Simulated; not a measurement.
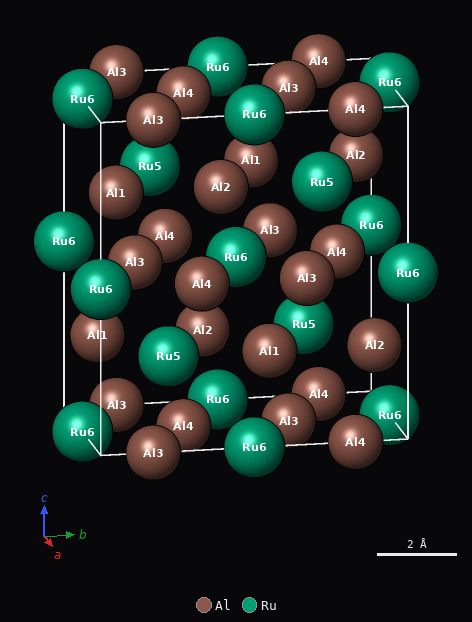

**Figure 1.** The starting structure (spheres-only view of the cell 4 times as large as that of the calculation, set on its symmetry axes, seen slightly off an axis; atoms are numbered from 1 in the order of the input). An atom can appear more than once, as a periodic image.

# Al$_{2}$Ru: geometry relaxation

- system: Al$_{2}$Ru (Fddd, 6 atoms in the cell)
- method: DFT r2SCAN, scalar-relativistic, plane waves, PAW, no spin polarisation

The structure derives from a Materials Project entry. Figures and captions count atoms from 1; the log counts them from 0 in places.

**Output**
```
Engine: dft, x86_64-unknown-linux-gnu
Pseudopotentials: kind: paw
Pseudopotential: Al, paw, valence charge 3, recommended cutoff 500 eV (meta_gga), Al.paw
Pseudopotential: Ru, paw, valence charge 16, recommended cutoff 500 eV (meta_gga), Ru.paw
Functional definition: r2SCAN
  parameter k0 = 0.174
  parameter k1 = 0.065
  parameter a1 = 4.9479
  exchange = r2scan_x(k0 = k0, k1 = k1, a1 = a1)
  correlation = r2scan_c
Crystal: 6 atoms, lattice volume = 82.438 Å³
Basis set: ecut = 500 eV, 2075 PW (Γ), exchange–correlation on 180×160×144 points (64 copies of the dense FFT grid, shifted against one another)
Bands: 28, of which v1, the nominal top of the filled ones, is band 22 counted from 1 (21 counted from 0)
Symmetry: 8 space group operations
Space group: Fddd (ITA 70), of the structure as read, at distance tolerance 4.4e-5 Å
k-points: 171 of 1000
Non-local potential: Al, projectors of the file, l = 0: 2, l = 1: 2, l = 2: 1
Non-local potential: Ru, projectors of the file, l = 0: 3, l = 1: 2, l = 2: 2, l = 3: 1
PAW form: soft (Blöchl's): semilocal exchange-correlation on the pseudo side does not see the compensation charge
PAW frozen core: Al, regenerated for the run's functional (the file was generated under x = pbe(κ = 0.804, μ = 0.2195149727645171), c = pbe(β = 0.06672455060314922))
PAW frozen core: Ru, regenerated for the run's functional (the file was generated under x = pbe(κ = 0.804, μ = 0.2195149727645171), c = pbe(β = 0.06672455060314922))
PAW one-centre angular grid: Al, 302 points (default); XC on 160 Gauss nodes
PAW one-centre angular grid: Ru, 590 points (default); XC on 160 Gauss nodes
Initial density: superposition of atomic densities (neutral atoms: chi_scale 0, normalization atom), corrected by the library's trained network
Initial wavefunctions: pseudopotential atomic-orbital guess
Functional: x = r2scan, c = r2scan; τ floored in thin density (d = 2e-4 eV/Å³)
SCF iter   1: F=—  HF=-13947.618390 eV  |F-HF|=—  |Δ(HF+E_count)|=         —  Δρ=6.37e-3  dr2=2.72e-2  dr2_τ=5.20e-2  ethr=1.77e-3  ⟨swp⟩=7.3  Hψ=23391  notcnv=0
preconditioner: auto → none  [insulator: Δε(μ)=0.148 eV  Ē_g=6.944 eV  σ=0.010 eV  W_gap=1.00  n_scr=16 (ndim 8)  ℏωp=21.6 eV  f_vac=0.000  D(μ)=0.00/eV (n_scr^D=0)  ε∞_Penn≈10.7]
SCF iter   2: F=—  HF=-13947.670301 eV  |F-HF|=—  |Δ(HF+E_count)|=   5.19e-2  Δρ=4.59e-3  dr2=1.66e-2  dr2_τ=1.24e-3  ethr=6.18e-5  ⟨swp⟩=2.1  Hψ=9339  notcnv=0  defer=248
SCF iter   3: F=—  HF=-13947.674262 eV  |F-HF|=—  |Δ(HF+E_count)|=   3.96e-3  Δρ=5.05e-3  dr2=3.69e-2  dr2_τ=3.02e-3  ethr=3.78e-5  ⟨swp⟩=2.1  Hψ=8702  notcnv=0  defer=248
SCF iter   4: F=—  HF=-13947.668242 eV  |F-HF|=—  |Δ(HF+E_count)|=   6.02e-3  Δρ=5.27e-4  dr2=1.63e-4  dr2_τ=8.63e-6  ethr=3.78e-5  ⟨swp⟩=2.0  Hψ=7353  notcnv=0  defer=248
SCF iter   5: F=—  HF=-13947.668249 eV  |F-HF|=—  |Δ(HF+E_count)|=   7.14e-6  Δρ=2.17e-4  dr2=1.86e-5  dr2_τ=1.58e-6  ethr=3.71e-7  ⟨swp⟩=2.6  Hψ=8134  notcnv=0  defer=248
SCF iter   6: F=—  HF=-13947.668263 eV  |F-HF|=—  |Δ(HF+E_count)|=   1.39e-5  Δρ=3.17e-5  dr2=3.49e-7  dr2_τ=2.40e-8  ethr=4.23e-8  ⟨swp⟩=2.0  Hψ=6895  notcnv=0  defer=248
SCF iter   7: F=-13947.668263 eV  HF=-13947.668263 eV  |F-HF|=5.27e-9  |Δ(HF+E_count)|=   3.74e-7  Δρ=4.06e-6  dr2=4.91e-9  dr2_τ=9.75e-10  ethr=2.27e-10  ⟨swp⟩=12.5  Hψ=32824  notcnv=0
SCF 1 converged in 7 iterations: F = -13947.668263 eV  dr2 = 4.91e-9
  greatest PAW one-centre occupation: 0.997 electrons in one spin orbital (limit 2), on the Ru atom at site 5 (counted from 0), in its partial waves of l = 1
relax step   1: F+E_penalty+E_count = -13947.66826329 eV  Δ(F+E_penalty+E_count) = +0.000e0 eV  max|allowed force component| = 1.772e-3 eV/Å  Δτ_max = 0.0000 Å  P = +0.042 GPa  Ω = 82.438 Å³  (7 SCF iters, dr2 threshold 1.00e-7 eV, accepted)
Crystal: 6 atoms, lattice volume = 82.461 Å³
Initial density: handed on by an earlier stage of this run
Initial wavefunctions: those handed on with the density
iter 1 solved again at ethr=1.07e-8 eV; its pass at ethr=3.10e-3 eV (dr2=4.69e-6 eV) is discarded
SCF iter   1: F=—  HF=-13947.668257 eV  |F-HF|=—  |Δ(HF+E_count)|=         —  Δρ=5.97e-5  dr2=4.61e-6  dr2_τ=9.55e-6  ethr=1.07e-8  ⟨swp⟩=2.0  Hψ=24580  notcnv=0
preconditioner: auto → none  [insulator: Δε(μ)=0.175 eV  Ē_g=6.931 eV  σ=0.010 eV  W_gap=1.00  n_scr=16 (ndim 8)  ℏωp=21.6 eV  f_vac=0.000  D(μ)=0.00/eV (n_scr^D=0)  ε∞_Penn≈10.7]
SCF iter   2: F=—  HF=-13947.668267 eV  |F-HF|=—  |Δ(HF+E_count)|=   9.64e-6  Δρ=8.72e-5  dr2=1.02e-5  dr2_τ=9.39e-7  ethr=1.05e-8  ⟨swp⟩=2.0  Hψ=8332  notcnv=0
SCF iter   3: F=—  HF=-13947.668265 eV  |F-HF|=—  |Δ(HF+E_count)|=   1.68e-6  Δρ=1.32e-5  dr2=1.25e-7  dr2_τ=7.64e-9  ethr=1.05e-8  ⟨swp⟩=2.1  Hψ=6763  notcnv=0
SCF iter   4: F=-13947.668265 eV  HF=-13947.668265 eV  |F-HF|=2.36e-11  |Δ(HF+E_count)|=   4.62e-9  Δρ=4.18e-6  dr2=9.17e-9  dr2_τ=2.76e-9  ethr=6.03e-11  ⟨swp⟩=7.0  Hψ=26619  notcnv=0
SCF 2 converged in 4 iterations: F = -13947.668265 eV  dr2 = 9.17e-9
relax step   2: F+E_penalty+E_count = -13947.66826488 eV  Δ(F+E_penalty+E_count) = -1.584e-6 eV  max|allowed force component| = 2.433e-3 eV/Å  Δτ_max = 0.0001 Å  P = -0.012 GPa  Ω = 82.461 Å³  energy of the carried Pulay correction = -6.388e-6 eV  (4 SCF iters, dr2 threshold 2.66e-8 eV, accepted)
Initial wavefunctions: pseudopotential atomic-orbital guess (no wavefunctions were taken with the density)
iter 1 solved again at ethr=1.29e-7 eV; its pass at ethr=3.10e-3 eV (dr2=5.66e-5 eV) is discarded
SCF iter   1: F=—  HF=-13947.668271 eV  |F-HF|=—  |Δ(HF+E_count)|=         —  Δρ=4.18e-6  dr2=9.18e-9  dr2_τ=1.71e-9  ethr=1.29e-7  ⟨swp⟩=3.0  Hψ=36173  notcnv=0
eigensolver tolerance schedule: the retry pair's looser diagonalisation over-reported the residual by 6163.52 of it (diagonalisation noise at 0.34 of the residual, at the tolerance the schedule requests for it); recorded, not acted on — ethr = c·dr2/N_el stays at c = 1.0e-1
preconditioner: auto → none  [insulator: Δε(μ)=0.176 eV  Ē_g=6.931 eV  σ=0.010 eV  W_gap=1.00  n_scr=16 (ndim 8)  ℏωp=21.6 eV  f_vac=0.000  D(μ)=0.00/eV (n_scr^D=0)  ε∞_Penn≈10.7]
SCF iter   2: F=—  HF=-13947.668270 eV  |F-HF|=—  |Δ(HF+E_count)|=   6.72e-7  Δρ=2.88e-6  dr2=7.68e-9  dr2_τ=4.80e-10  ethr=2.09e-11  ⟨swp⟩=2.6  Hψ=9018  notcnv=0
SCF iter   3: F=—  HF=-13947.668270 eV  |F-HF|=—  |Δ(HF+E_count)|=   1.45e-9  Δρ=3.13e-6  dr2=1.25e-8  dr2_τ=1.10e-9  ethr=1.75e-11  ⟨swp⟩=2.2  Hψ=7449  notcnv=0
SCF iter   4: F=-13947.668270 eV  HF=-13947.668270 eV  |F-HF|=3.64e-12  |Δ(HF+E_count)|=   1.78e-9  Δρ=1.38e-7  dr2=7.77e-12  dr2_τ=3.79e-12  ethr=1.00e-12  ⟨swp⟩=5.3  Hψ=25274  notcnv=0
SCF 3 converged in 4 iterations: F = -13947.668270 eV  dr2 = 7.77e-12
relax step   3: F+E_penalty+E_count = -13947.66827016 eV  Δ(F+E_penalty+E_count) = -5.286e-6 eV  max|allowed force component| = 2.448e-3 eV/Å  Δτ_max = 0.0000 Å  P = -0.012 GPa  Ω = 82.461 Å³  stress off target by 3.11e-2 GPa  SCF on the basis re-selected at this cell (its energy is not comparable with the rows above)  (4 SCF iters)
```

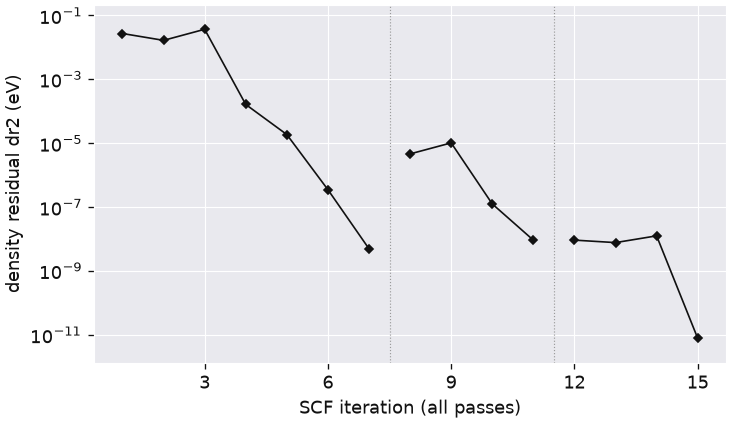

**Figure 2.** Convergence of the self-consistent field: density residual dr2 against the SCF iteration. The dotted lines part the SCF passes of the relaxation: geometry steps, rejected trials and re-solves on a re-selected basis. The passes take 7, 4 and 4 iterations.

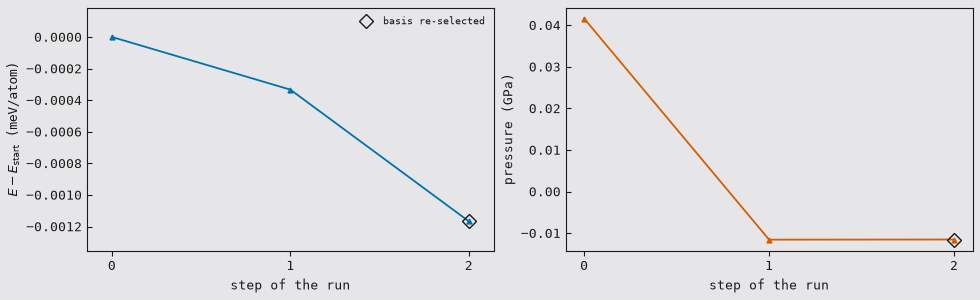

**Figure 3.** Progress of the relaxation, step by step (the first geometry is step 0 here and step 1 in the log). The atoms keep their places relative to the cell (all moves are under 0.005 Å). After 1 geometry step the energy has fallen by next to nothing (0.0 meV per atom). The largest force component goes from 0.0018 to 0.0024 eV/Å. Pressure: 0.04 GPa at the start and −0.01 GPa at the end. A last SCF at the same geometry on a re-selected plane-wave basis shifts the energy by next to nothing (0.0 meV per atom).

```
basis re-selected at this cell: Δ(F+E_penalty+E_count) = -5.286e-6 eV, ΔP = +0.000 GPa vs the last step (what re-selecting the basis moved, of the pressure what is left beyond the Pulay correction that the steps carried, after the strain that the cell walked since its last selection, with what the two solves' SCF thresholds leave and, on support functions, any second-order correction that the steps lacked; it is no measure of the basis error at this ecutwfc). This SCF's stress stands 3.11e-2 GPa from its target on what of the cell is left free (relax.cell.stress_tol is 5.00e-2 GPa) and its largest allowed force component is 2.45e-3 eV/Å (relax.f_tol is 5.00e-3 eV/Å): within both
SCF converged after 4 iterations
Free energy (F): -13947.668270 eV
Harris-Foulkes:  -13947.668270 eV  (|F-HF|=3.64e-12)
Internal energy: -13947.668270 eV  (E = F + TS)
E sigma→0 (E₀):  -13947.668270 eV
Fermi energy:    14.194283 eV
--- Per-component energies (eV) ---
  E_band       = -321.150700
  E_kinetic    = 1133.850424
  E_local      = -4203.051598  (includes V_loc(G=0)·N_el)
  E_nonlocal   = 725.806717
  E_hartree    = 1559.515887
  E_xc         = -521.091473
  E_vxc        = -667.459926  (∫ρ·V_xc dr)
  E_paw        = -8852.369851  (= ΣΔE_a)
  E_vpaw       = -472.967719  (= ΣTr[D̂ρ^β])
  E_aug_tail   = 0.000178  (compensation charges beyond the density's cutoff)
  E_vtau       = 43.639464  (kinetic-family band-sum trace: ∫τ·v_τ [+ j·A + Jᵃ·Aᵃ] dr)
  E_ewald      = -3789.466211
  E_core_change = -0.862343  (= ΣΔE_core)
  E_smearing   = -0.000000  (= −TS)
  E_closure    = -0.000000  (closes the sum)
  Σ components = -13947.668270   (vs F -13947.668270, Δ=0.00e0)
--- Forces (eV/Å), atoms counted from 1 ---
  atom   1  Al     0.00000000    -0.00244793     0.00000000
  atom   2  Al     0.00000000     0.00244793     0.00000000
  atom   3  Al     0.00000000     0.00244793     0.00000000
  atom   4  Al     0.00000000    -0.00244793     0.00000000
  atom   5  Ru     0.00000000     0.00000000     0.00000000
  atom   6  Ru     0.00000000     0.00000000     0.00000000
  max |Σ_I F_I| component: 0.00e0 eV/Å
--- Stress (GPa, compression-positive) ---
       -0.031081       0.000000       0.000000
        0.000000      -0.001228       0.000000
        0.000000       0.000000      -0.002292
  P = ⅓ Tr σ = -0.0115 GPa (-0.115 kbar)
--- Band table (eV; the first three rows and the last of 171) ---
  k-point 0: bands = ["-60.6292", "-60.6149", "-29.9945", "-29.9112", "-29.9009", "-29.8473", "-29.8379", "-29.8353", "2.4653", "7.5890", "9.1719", "9.1816", "9.7259", "10.3593", "10.5013", "10.6028", "10.6764", "10.9829", "12.0001", "12.7587", "12.8847", "14.1067", "15.9578", "16.4735", "16.6251", "16.8297", "17.0217", "17.7602"]
  k-point 1: bands = ["-60.6289", "-60.6152", "-29.9934", "-29.9153", "-29.8981", "-29.8485", "-29.8372", "-29.8352", "2.5904", "7.5903", "8.7598", "9.2686", "9.4723", "10.4912", "10.5925", "10.7246", "10.8581", "11.0586", "11.9105", "12.6962", "12.8575", "13.5771", "15.8132", "16.0400", "16.5420", "16.7788", "17.0215", "18.0839"]
  k-point 2: bands = ["-60.6281", "-60.6159", "-29.9904", "-29.9226", "-29.8944", "-29.8507", "-29.8371", "-29.8341", "2.9603", "7.5402", "8.1532", "9.0146", "9.4775", "10.3879", "10.5151", "10.8767", "11.0769", "11.5811", "11.8299", "12.4423", "12.6740", "12.8980", "15.1120", "15.8704", "16.4474", "16.5605", "17.5579", "18.3680"]
  k-point 170: bands = ["-60.6220", "-60.6220", "-29.9494", "-29.9494", "-29.8903", "-29.8903", "-29.8258", "-29.8258", "4.5024", "4.5024", "8.6352", "8.6352", "10.1377", "10.1377", "10.4940", "10.4940", "11.7084", "11.7084", "12.4493", "12.4493", "12.7317", "12.7317", "16.4647", "16.4647", "16.7877", "16.7877", "17.9430", "17.9430"]
--- Relaxed structure (2 steps of the walk, 2 accepted, 1 SCFs on fresh bases) ---
  F+E_penalty+E_count = -13947.66827016 eV   max|allowed force component| = 2.448e-3 eV/Å   (the final SCF, on the basis selected at the relaxed cell)
  cell:  # Å, volume = 82.4606 Å³
    - [0.0, 3.9895069958451286, 4.391454659230562]
    - [2.3533615921955815, 0.0, 4.391454659230562]
    - [2.3533615921955815, 3.9895069958451286, 0.0]
  atoms:
    - { symbol: Al, position: [0.07904595656726374, 0.42095404343273624, 0.07904595656726379] }
    - { symbol: Al, position: [0.42095404343273624, 0.07904595656726368, 0.42095404343273635] }
    - { symbol: Al, position: [0.17095404343273618, 0.8290459565672637, 0.1709540434327363] }
    - { symbol: Al, position: [0.8290459565672637, 0.1709540434327363, 0.8290459565672637] }
    - { symbol: Ru, position: [0.75, 0.75, 0.75] }
    - { symbol: Ru, position: [0.49999999999999994, 0.49999999999999994, 0.5] }
```

**Trajectory as extended XYZ (Å, eV, eV/Å), 3 frames, from step=1 to step=3**
```
6
Lattice="0.0000 3.9898 4.3915 2.3525 0.0000 4.3915 2.3525 3.9898 0.0000" Properties=species:S:1:pos:R:3:forces:R:3 step=1 energy=-13947.66826 pressure_GPa=0.04
Al    1.1762    0.6309    2.1958    0.0000  -0.0018   0.0000
Al    1.1762    3.3590    2.1958    0.0000   0.0018   0.0000
Al    2.3525    1.3640    4.3915    0.0000   0.0018   0.0000
Al    2.3525    6.6156    4.3915    0.0000  -0.0018   0.0000
Ru    3.5287    5.9848    6.5873    0.0000   0.0000   0.0000
Ru    2.3525    3.9898    4.3915    0.0000   0.0000   0.0000
6
Lattice="0.0000 3.9895 4.3915 2.3534 0.0000 4.3915 2.3534 3.9895 0.0000" Properties=species:S:1:pos:R:3:forces:R:3 step=2 energy=-13947.66827 pressure_GPa=-0.01
Al    1.1767    0.6307    2.1957    0.0000  -0.0024   0.0000
Al    1.1767    3.3588    2.1957    0.0000   0.0024   0.0000
Al    2.3534    1.3640    4.3915    0.0000   0.0024   0.0000
Al    2.3534    6.6150    4.3915    0.0000  -0.0024   0.0000
Ru    3.5300    5.9843    6.5872    0.0000   0.0000   0.0000
Ru    2.3534    3.9895    4.3915    0.0000   0.0000   0.0000
6
Lattice="0.0000 3.9895 4.3915 2.3534 0.0000 4.3915 2.3534 3.9895 0.0000" Properties=species:S:1:pos:R:3:forces:R:3 step=3 energy=-13947.66827 pressure_GPa=-0.01
Al    1.1767    0.6307    2.1957    0.0000  -0.0024   0.0000
Al    1.1767    3.3588    2.1957    0.0000   0.0024   0.0000
Al    2.3534    1.3640    4.3915    0.0000   0.0024   0.0000
Al    2.3534    6.6150    4.3915    0.0000  -0.0024   0.0000
Ru    3.5300    5.9843    6.5872    0.0000   0.0000   0.0000
Ru    2.3534    3.9895    4.3915    0.0000   0.0000   0.0000
```

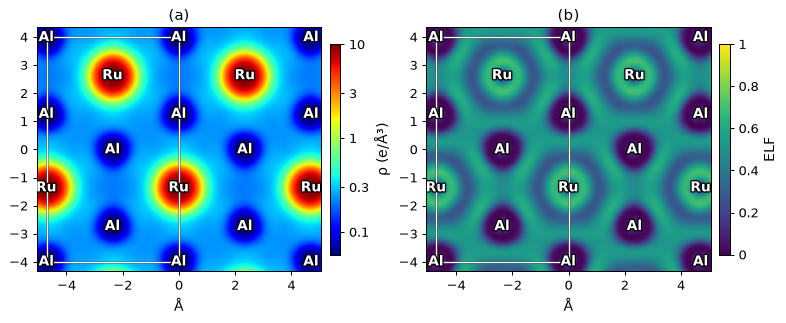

**Figure 4.** (a) valence electron density; (b) ELF on the (001) plane of the conventional cell. The section cuts through Al and Ru sites. Al–Ru (2.63 Å): ρ at the midpoint is about 0.35 e/Å³; the ELF is about 0.40 at the midpoint. Al–Al (2.67 Å): the density is about 0.23 e/Å³ at the midpoint; the ELF is about 0.55 at the midpoint. Al–Ru (2.72 Å): ρ at the midpoint is about 0.33 e/Å³; the ELF is about 0.40 at the midpoint. Al–Al (2.73 Å): ρ is about 0.2 e/Å³ halfway; the ELF is about 0.50 at the midpoint. Away from the nuclei the density in this plane falls to 0.2 e/Å³ at its lowest. The strong features right at Ru lie inside the PAW spheres (semicore, d or f shells) and say nothing about bonding. In a PAW calculation such maps are meaningful between the atoms, not at the nuclei.

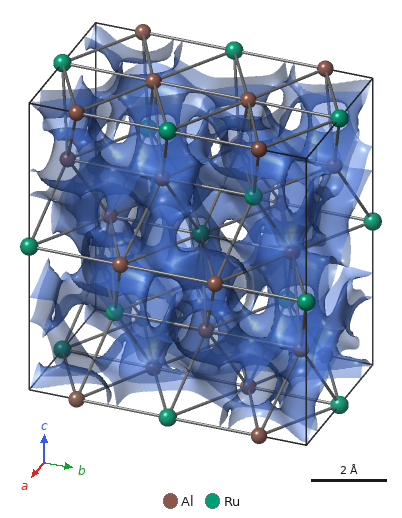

**Figure 5.** Isosurface of the ELF at 0.5 (blue), seen at an oblique angle. Core shells and regions of very low density are left out. Sticks mark near contacts. The outline is the cell set on symmetry axes. Profiles from the grid: Al–Ru (2.57 Å): the ELF is about 0.40 at the midpoint. Al–Al (2.60 Å): the ELF peaks at about 0.65 between the atoms.

The run was set up as follows.

**Input**
```yaml
crystal:
  lattice:
    - [0.0, 3.9898374997, 4.3915250777]
    - [2.3524746913, 0.0, 4.3915250777]
    - [2.3524746913, 3.9898374997, 0.0]
  atoms:
    - { symbol: Al, position: [0.07906103, 0.42093897, 0.07906103] }
    - { symbol: Al, position: [0.42093897, 0.07906103, 0.42093897] }
    - { symbol: Al, position: [0.17093897, 0.82906103, 0.17093897] }
    - { symbol: Al, position: [0.82906103, 0.17093897, 0.82906103] }
    - { symbol: Ru, position: [0.75, 0.75, 0.75] }
    - { symbol: Ru, position: [0.5, 0.5, 0.5] }
basis:
  ecutwfc: 500
kpoints:
  mp_grid: { grid: [10, 10, 10] }
hamiltonian:
  xc: r2scan
scf:
  occupations: { method: gaussian, width: 0.01 }
output:
  forces: true
  stress: true
  eigenvalues: true
  write_density: true
  write_potential: true
  elf: true
  volumetric_format: npy
relax:
  adjacent_minimum: "off"
  f_tol: 0.005
  max_steps: 80
  cell: { stress_tol: 0.05 }
```

Launched with:
```bash
dft run input.yaml --threads 1 --pin off --max-ram 2560MiB --backend cpu --events-out ev --progress --plain --runs-dir out
```

**Summary**

```json
{"quantity": "outcome", "value": "converged"}
{"quantity": "space group (tolerance 0.01 Å)", "value": "Fddd (70)"}
{"quantity": "electrons treated", "value": "44"}
{"quantity": "free energy", "value": "−13947.6683 eV"}
{"quantity": "Fermi energy", "value": "14.194 eV"}
{"quantity": "gap on the k-point mesh", "value": "0.18 eV"}
{"quantity": "pressure", "value": "−0.01 GPa"}
{"quantity": "final volume", "value": "82.46 Å³"}
{"quantity": "largest force (length of the vector) at the end", "value": "0.002 eV/Å"}
{"quantity": "final cell", "value": "a = 5.933 Å, b = 4.982 Å, c = 4.632 Å, α = 76.11°, β = 54.61°, γ = 49.28°"}
{"quantity": "hardware", "value": "1 thread of AMD EPYC (Zen 3), 189 GiB of memory available, shared host"}
{"quantity": "wall time", "value": "5 min"}
{"quantity": "peak memory", "value": "0.96 GiB"}
```
